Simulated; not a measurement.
The cell of RbScS2 (R-3m, No. 166). Origin of the cell: a calculation's input that goes back to an entry of the Crystallography Open Database (an earlier step may have relaxed or displaced it).

```xyz
12
Lattice="3.8299 0.0000 0.0000 -1.9149 3.3168 0.0000 0.0000 0.0000 22.6560" Properties=species:S:1:pos:R:3 pbc="T T T"
Rb    0.0000    0.0000    0.0000
Sc    0.0000    2.2112    3.7760
S     0.0000    0.0000    5.1681
S     1.9149    1.1056    2.3839
Rb    1.9149    1.1056    7.5520
Sc    0.0000    0.0000   11.3280
S     1.9149    1.1056   12.7201
S     0.0000    2.2112    9.9359
Rb    0.0000    2.2112   15.1040
Sc    1.9149    1.1056   18.8800
S     0.0000    2.2112   20.2721
S     0.0000    0.0000   17.4879
```

Bond valence s = exp((R0 − d)/b), R0 fitted to published crystal structures with b = 0.37 Å; R0 in Å: Rb+–S 2.682; Sc3+–S 2.319.

Calculate the bond-valence sums (anions within 5 Å).

| site | x, y, z | formal valence | bond-valence sum | difference |
| --- | --- | --- | --- | --- |
| Rb1 | 0.000, 0.000, 0.000 | +1 | 1.29 | 0.29 |
| Sc1 | 0.333, 0.667, 0.167 | +3 | 2.72 | -0.28 |
| S1 | 0.000, 0.000, 0.228 | −2 | 2.00 | 0.00 |

The global instability index (root mean square of the differences over all atoms) is 0.20 v.u.: moderate strain, common in real structures. The cell was not relaxed for this table, and a volume that is off by a few per cent shifts all sums together.

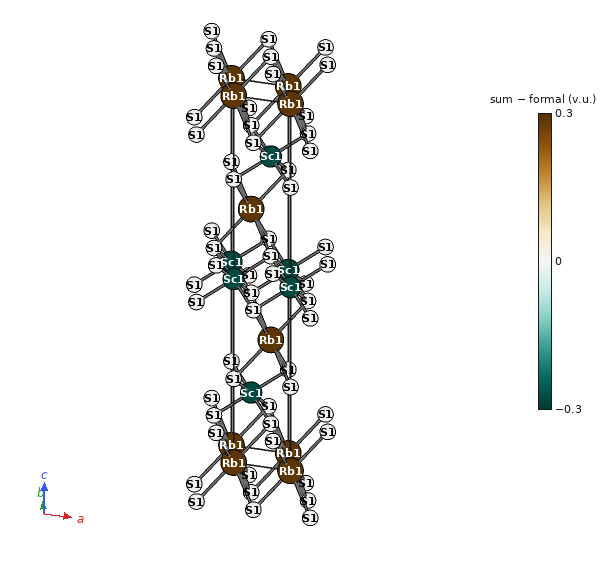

Atoms coloured by sum less the size of the formal valence, view from a free direction.

Cost: the calculation behind this (4 atoms in its input) took 1.8 min on one thread of Arm Neoverse V1, with a peak memory of 0.77 GiB. Launch command: `dft run input.yaml --threads 1 --pin off --max-ram 3072MiB --backend cpu --events-out ev --progress --plain --runs-dir out`. The host was shared with other jobs. The program was a development build.
